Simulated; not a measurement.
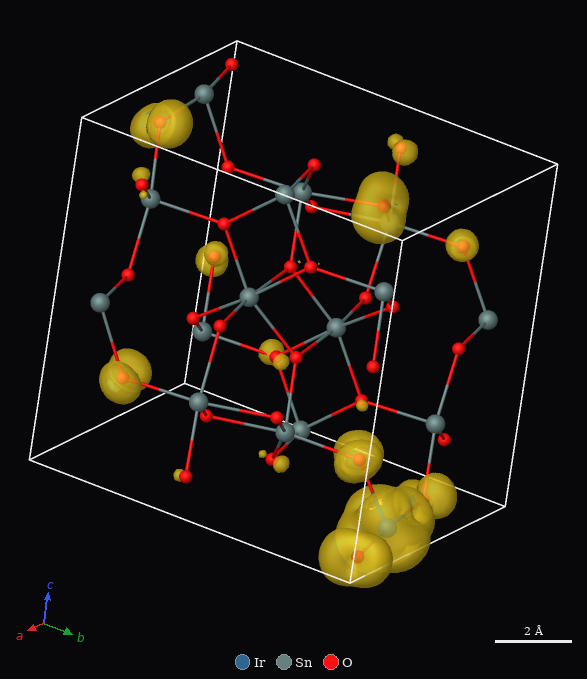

Sn15IrO32 (cell charge +1, with a compensating background) (cell with a defect). Isosurfaces of the spin density at +0.015 (yellow) and −0.015 e/Å³ (cyan), seen slightly off an axis. Sticks mark near contacts.

Spin-polarised.

Computed with DFT PBE, scalar-relativistic, plane waves, PAW.

The density is the valence pseudo-density of a PAW calculation; it isn't the true density close to the nuclei.

Where is the spin, and how is it ordered?

Answer. The largest spin moments sit on Ir: +0.8 μB in one cell of 48 atoms, with smaller moments on other sites: O (up to +0.14 μB): with much of the spin spread outside that site. The cell of the calculation (48 atoms) carries 2.0 μB of net spin moment.

Timing: the PBE relaxation behind this (48 atoms in its input) took 1.7 min of wall time on 4 threads of Intel Xeon Platinum 8488C (Sapphire Rapids), with a peak memory of 3.4 GiB. The host was shared, so the time is rough. The program was a development build.
